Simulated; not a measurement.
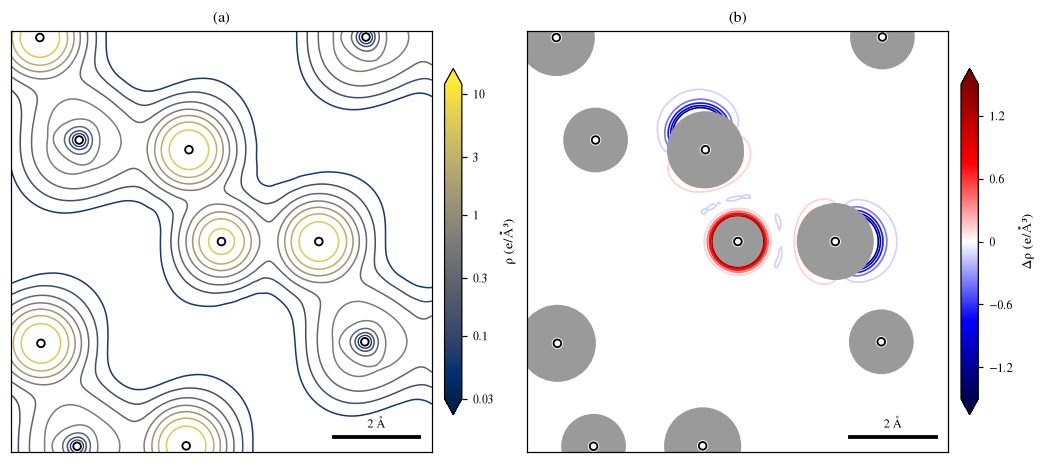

A point defect in InP, in a 54-site supercell (relaxed): (a) valence pseudo-density and (b) its difference from the perfect crystal, on a plane through the defect site (centre) and two of its neighbours; periodic copies of the defect may show near the edges. Circles mark nuclei; grey discs cover the cores in (b).

Host space group F-43m; k mesh 1×1×1 (Γ alone, too coarse to place levels well against the band edges), Gaussian smearing of 0.05 eV; spin-polarised. The defect started at one place with small seeded moments; other sites and spin states weren't tried.

Theory: DFT PBE, scalar-relativistic, plane waves, PAW.

Which defect is it: interstitial Li, O on a phosphorus site or interstitial H?

Answer. O on a phosphorus site: the site holds an atom whose density differs from that of its host twins. Counted by group (filled d shells left out), the cell holds 1 valence electron more than the perfect one, and no moment. The electron count is odd, yet no moment remains: both spins share partly filled bands (by smearing, or filled at some k-points only), which isn't shown to be the ground state.

Run times: 2.9 min (neutral defect) and 5.2 s (perfect supercell), on 8 threads of Intel(R) Xeon(R) Platinum 8259CL CPU @ 2.50GHz (Skylake/Cascade Lake), on a shared host.
